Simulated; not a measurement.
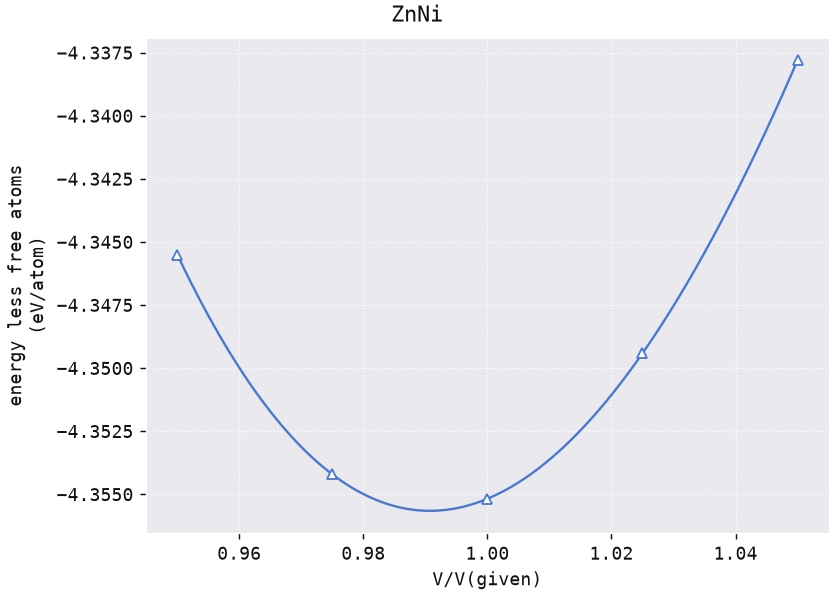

The picture above shows the energy less free atoms against V/V(given) for ZnNi, space group P4/mmm (No. 123).

Structure:
```cif
data_structure
_symmetry_space_group_name_H-M 'P 1'
_symmetry_Int_Tables_number 1
_cell_length_a 2.7542
_cell_length_b 2.7542
_cell_length_c 3.2140
_cell_angle_alpha 90.000
_cell_angle_beta 90.000
_cell_angle_gamma 90.000
_cell_volume 24.38
loop_
_atom_site_label
_atom_site_type_symbol
_atom_site_fract_x
_atom_site_fract_y
_atom_site_fract_z
_atom_site_occupancy
Zn1 Zn 0.50000 0.50000 0.50000 1
Ni1 Ni 0.00000 0.00000 0.00000 1
```

How it was computed, with an electronic-structure code: periodic Kohn-Sham DFT of a crystal at fixed atoms, scaled to the stated factor times the given cell; pressure positive in compression, energy less spherical unpolarised free atoms. Level: PBE, collinear spin. The state reached is without moments.

```csv
setting,value
method,all-electron LAPW
relativity,scalar
k mesh,15×15×13
occupations,Fermi–Dirac
smearing width,0.05 eV
basis error target,0.25 (meV/atom)
nucleus,Gaussian
```

V(given) is 12.19 Å³/atom.

From this curve and the settings, what does the calculation give for the pressure at the same points?

The pressure falls from 6.8 GPa at V/V(given) 0.950 to −7.5 GPa at 1.050, and changes sign near 0.991.

```tsv
V/V(given)	pressure (GPa)
0.950	6.8
0.975	2.4
1.000	-1.4
1.025	-4.6
1.050	-7.5
```

Limits of the calculation: the moment on Ni can depend on the start; the atomic fractions, and in a volume scan the shape, are frozen while scaling, which makes layered, chain and framework solids too stiff.

Timing: 5 timed runs behind this (inputs of 2 atoms) needed 2.7 to 3.1 min of wall time each (median 2.8 min), on one thread of Arm Neoverse V1. Launch command: `dft run input.yaml --threads 1 --pin off --max-ram 3072MiB --backend cpu --events-out ev --progress --plain --runs-dir out`. The hosts were shared, so the times are rough. The program was a development build.
